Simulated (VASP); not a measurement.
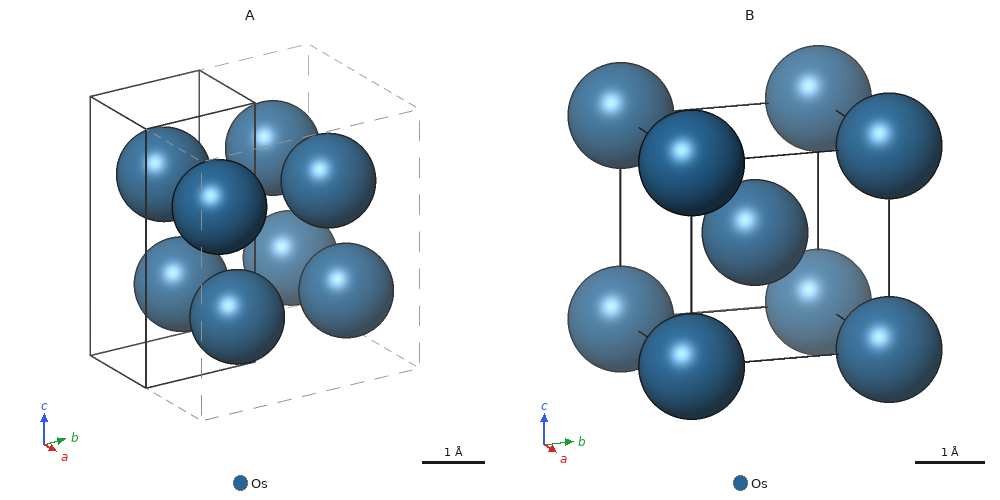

Two structures of Os, each relaxed (cell and atoms) at zero pressure; conventional cells in solid outline, small ones repeated, each panel with its own scale. Alike in all runs: VASP 6.6.1; functional PBEsol; VASP's PAW PBE potentials, release 64 (Os); cutoff 600 eV; occupations gaussian, width 0.1 eV; no spin polarisation; no spin-orbit coupling.

Give the type and space group of each panel.

Answer. A: hexagonal close-packed (Mg type), P6₃/mmc; B: body-centred cubic (W type), Im-3m.

Which of these is lowest in energy, and how far above it do the others lie?

Answer. A, then B (+926 meV/atom), static energies at zero smearing.

Collect the results in a table.

Answer.
| panel | space group | E − E(lowest) (meV/atom) | volume (Å³/atom) |
| --- | --- | --- | --- |
| A | P6₃/mmc | 0 | 13.9 |
| B | Im-3m | 926 | 14.4 |

The starts are database entries or structure types tried for this composition, and the most stable form need not be among them.

Caveat: spin-orbit coupling is left out, which matters for Os, if less for volumes and forces than for levels.

Run times: of two timed runs behind this (PBEsol cell relaxation), the shorter took 31 s of wall time and the longer 4.6 min, on one MPI rank of Intel Xeon Platinum 8488C (Sapphire Rapids). Launch command: `mpirun -np 1 vasp_std > vasp.out`. The hosts were shared, so the times are rough.
